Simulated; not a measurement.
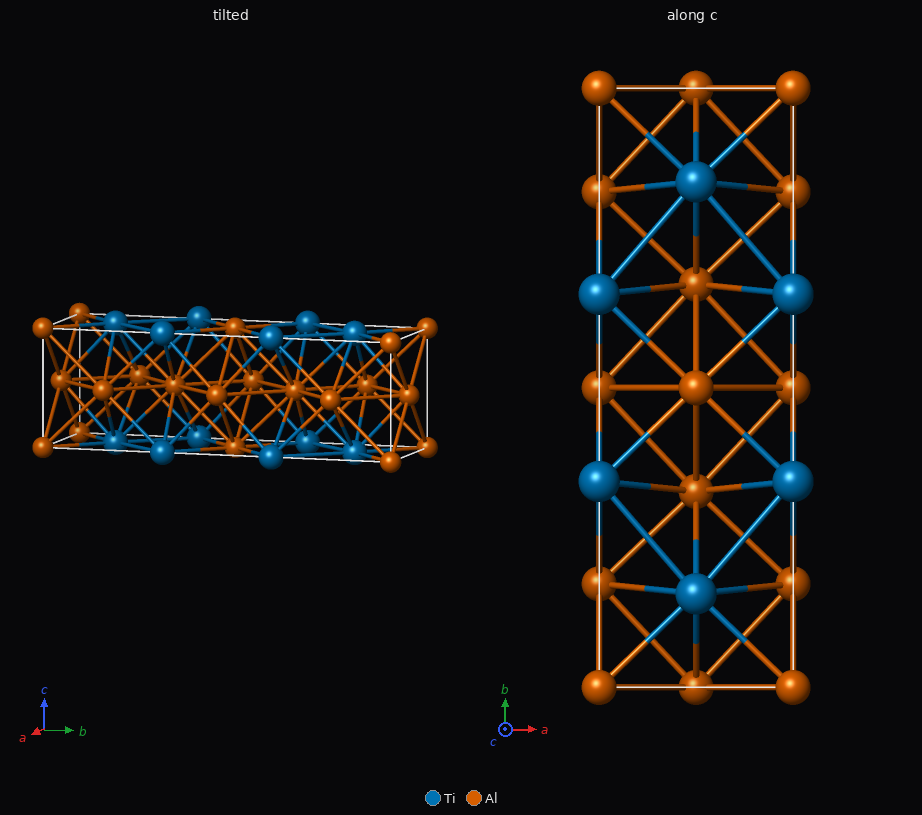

The structure above is drawn in ball-and-stick style and viewed slightly off an axis and along the c axis. Atoms at the boundary of the conventional unit cell (the box) are drawn once for each face, edge or corner they touch.

The cell measures a = 3.903 Å, b = 12.060 Å, c = 3.969 Å, α = 90.00°, β = 90.00°, γ = 90.00°.

Contacts drawn as bonds: Al–Al up to 2.95 Å, Al–Ti up to 3.10 Å, Ti–Ti up to 3.11 Å (cut-off distances).

Count the atoms and give the formula.

TiAl2. The cell holds 4 Ti, 8 Al, counting shared atoms by their share.

What are the crystal system and the lattice centring?

Base-centred orthorhombic.

Which of the 230 space groups is it?

Cmmm (No. 65), with Ti on 4i, Al on 2a, Al on 4j and Al on 2c.

Describe the bonded network.

The bonds build a three-dimensional framework.

The structure comes from a structure as deposited in the Crystallography Open Database. Relaxation method: DFT PBEsol, scalar-relativistic, plane waves, PAW.

Run time: the PBEsol cell relaxation behind this (6 atoms in its input) needed 3.7 min on 2 threads of Arm Neoverse V1, with a peak memory of 0.99 GiB. The host was shared, so the time is rough. The program was a development build.
